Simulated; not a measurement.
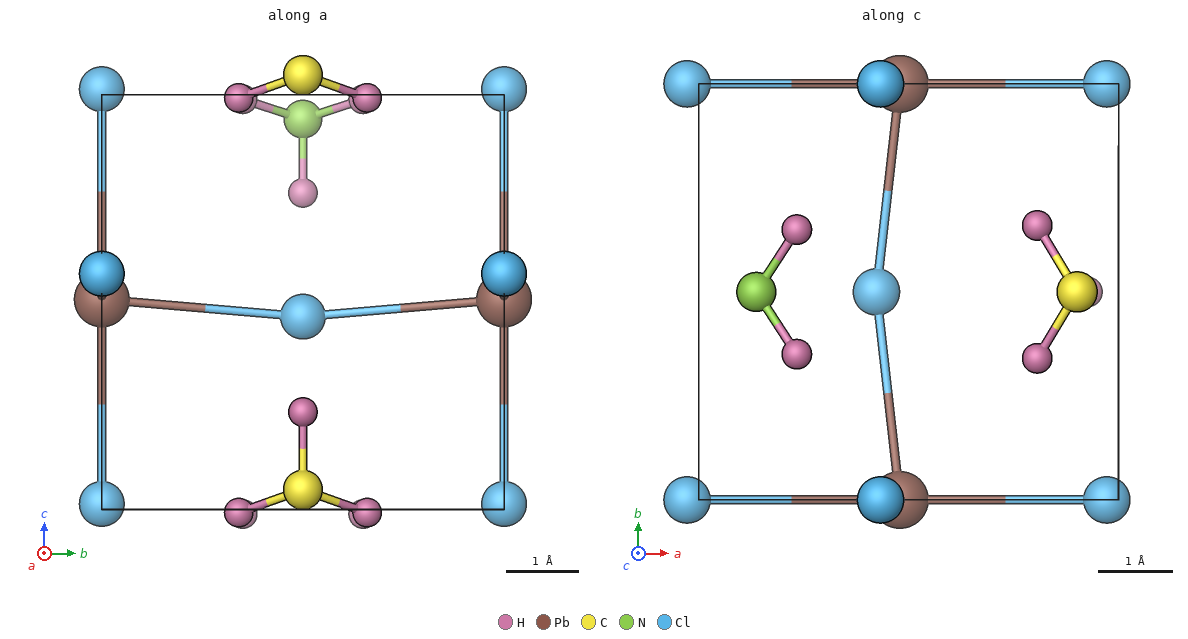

The crystal in a ball-and-stick representation, seen along the a axis and along the c axis. The lines enclose the conventional unit cell; boundary atoms appear with their images.

H6PbCNCl3, space group Pm (No. 6), a = 5.68 Å, b = 5.63 Å, c = 5.81 Å, α = 90.00°, β = 91.28°, γ = 90.00°.

Method: DFT PBE+D3(BJ), scalar-relativistic, plane waves, PAW; an energy cutoff of 420 eV, k-points about 0.28 Å⁻¹ apart, Gaussian smearing of 0.02 eV, no spin polarisation.

> Is the electronic structure metallic or gapped?

A semiconductor at this level, with a gap of 2.54 eV on the k-mesh (the true edges may lie between mesh points, so the gap can be somewhat smaller).

The initial geometry was a structure listed in the Materials Project. Earlier steps of the study may have refined or changed the cell and positions. It went into a calculation with the program.

Run time: the run behind this (12 atoms in its input, 2 SCF iterations) needed 14 s (wall time) on 2 threads of Arm Neoverse V2, with a peak memory of 0.46 GiB. The host was shared, so the time is rough. The program was a development build.
